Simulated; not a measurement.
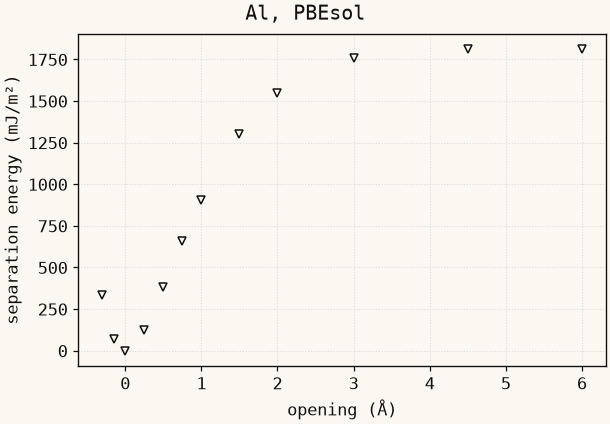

The plot gives the computed separation energy against opening for Al, space group Im-3m (No. 229).

Starting cell:
```
CELL_PARAMETERS angstrom
-1.60644 1.60644 -1.60644
-1.60644 -1.60644 1.60644
0.00000 6.42576 6.42576
ATOMIC_POSITIONS crystal
Al 0.00000 0.00000 0.87500
Al 0.50000 0.50000 0.12500
Al 0.00000 0.00000 0.37500
Al 0.50000 0.50000 0.62500
```

Calculation: rigid opening of a crystal across a plane by lengthening cell vector c along the normal, one cut a cell, unrelaxed, by plane-wave density functional theory with PAW datasets, free energies less that of the undisturbed cell; scalar-relativistic. Level: PBEsol, no spin polarisation.

- wave cutoff: 420 eV
- k mesh: 22×22×7
- occupations: Gaussian
- smearing width: 0.15 eV
- k shift: (0, 0, 0) (mesh steps)
- start: relaxed
- height of the cut: 0 (fraction of cell vector c)

**What work of separation does the curve reach?**

The energy levels off at about 1810 mJ/m², the work of separating the two rigid halves, or 907 mJ/m² for each new face on average.

**Is the starting structure at a minimum along this coordinate?**

Yes: the energy rises on both sides of the starting structure, which is therefore a minimum along this path.

**What does the calculation give for the greatest sampled traction?**

11 GPa.

Timing: 12 of the runs behind this (PBEsol single point; inputs of 4 atoms) took 3.5 to 6 s of wall time each (median 4.7 s), on 2 threads of AMD EPYC 9R45 (Zen 5). Launch command: `dft run input.yaml --threads 2 --pin off --max-ram 5120MiB --backend cpu --events-out ev --progress --plain --runs-dir out`. The hosts were shared, and the program was a development build.
